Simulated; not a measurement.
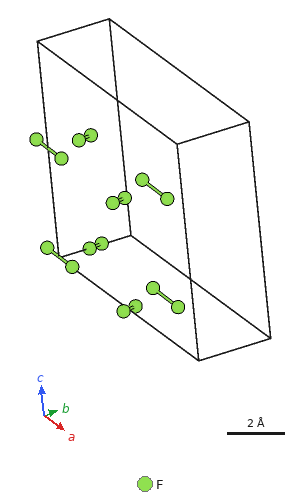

Starting frame of a dynamics run of a 16-atom cell of F (set up in Cmce). The picture is a ball-and-stick view of the simulation cell, seen slightly off an axis.

Method: DFT PBEsol, scalar-relativistic, plane waves, PAW.

Input
```yaml
crystal:
  lattice:
    - [0.0, -4.2115101055, -6.4179505815]
    - [0.0, -4.2115101055, 6.4179505815]
    - [-7.1271263466, 4.2115101055, 0.0]
  atoms:
    - { symbol: F, position: [0.9082645, 0.0042775, 0.0] }
    - { symbol: F, position: [0.4082645, 0.5042775, 0.0] }
    - { symbol: F, position: [0.9082645, 0.0042775, 0.5] }
    - { symbol: F, position: [0.4082645, 0.5042775, 0.5] }
    - { symbol: F, position: [0.4957225, 0.0917355, 1.0] }
    - { symbol: F, position: [0.9957225, 0.5917355, 0.0] }
    - { symbol: F, position: [0.4957225, 0.0917355, 0.5] }
    - { symbol: F, position: [0.9957225, 0.5917355, 0.5] }
    - { symbol: F, position: [0.5042775, 0.9082645, 0.0] }
    - { symbol: F, position: [0.0042775, 0.4082645, 1.0] }
    - { symbol: F, position: [0.5042775, 0.9082645, 0.5] }
    - { symbol: F, position: [0.0042775, 0.4082645, 0.5] }
    - { symbol: F, position: [0.0917355, 0.9957225, 0.0] }
    - { symbol: F, position: [0.5917355, 0.4957225, 0.0] }
    - { symbol: F, position: [0.0917355, 0.9957225, 0.5] }
    - { symbol: F, position: [0.5917355, 0.4957225, 0.5] }
basis:
  ecutwfc: 420
kpoints:
  mp_grid: { grid: [2, 2, 2], shift: [0.5, 0.5, 0.5] }
hamiltonian:
  xc: pbesol
scf:
  occupations: { method: fermi_dirac, width: 0.0689 }
  lower_state_search: "off"
  convergence: { dr2_threshold: 1.0e-07 }
output:
  forces: true
  stress: true
md:
  timestep: 2.0
  n_steps: 50
  ensemble: nve
  temperature: 800.0
  initial_velocities: maxwell_boltzmann
  seed: 44882
```

Command:
```bash
dft run input.yaml --threads 4 --pin off --max-ram 5120MiB --backend cpu --events-out ev --progress --plain --runs-dir out
```

Question: What does the trajectory do?

Answer: The mean temperature in the second half is 747 K (standard deviation 37 K). The potential energy in the second half lies on average 6.4 meV per atom above the first frame. The mean pressure there is 0.5 GPa. In the second half of the run the atoms are, in the root-mean-square, this far from where they began (common drift taken out): F 0.69 Å. The heavy atoms stay within a fraction of a molecule's size of their starting places; so short a run doesn't tell a liquid from a solid.

Along the run (each row but the first and the last is the mean over the interval that it begins):

```json
{"time (fs)": "0.0", "potential energy (meV/atom)": "0.0", "T (K)": "800", "p (GPa)": "-1.5"}
{"time (fs)": "16.0", "potential energy (meV/atom)": "-0.4", "T (K)": "803", "p (GPa)": "1.4"}
{"time (fs)": "32.0", "potential energy (meV/atom)": "5.9", "T (K)": "752", "p (GPa)": "-1.2"}
{"time (fs)": "48.0", "potential energy (meV/atom)": "2.3", "T (K)": "781", "p (GPa)": "1.5"}
{"time (fs)": "64.0", "potential energy (meV/atom)": "8.9", "T (K)": "727", "p (GPa)": "-1.1"}
{"time (fs)": "80.0", "potential energy (meV/atom)": "6.2", "T (K)": "749", "p (GPa)": "1.6"}
{"time (fs)": "96.0", "potential energy (meV/atom)": "4.4", "T (K)": "762", "p (GPa)": "-0.4"}
```

The paths of the atoms:

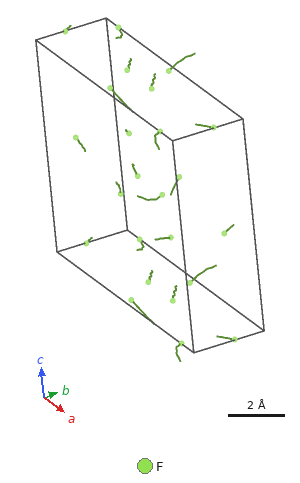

The run took about 4 core-minutes on a shared host.
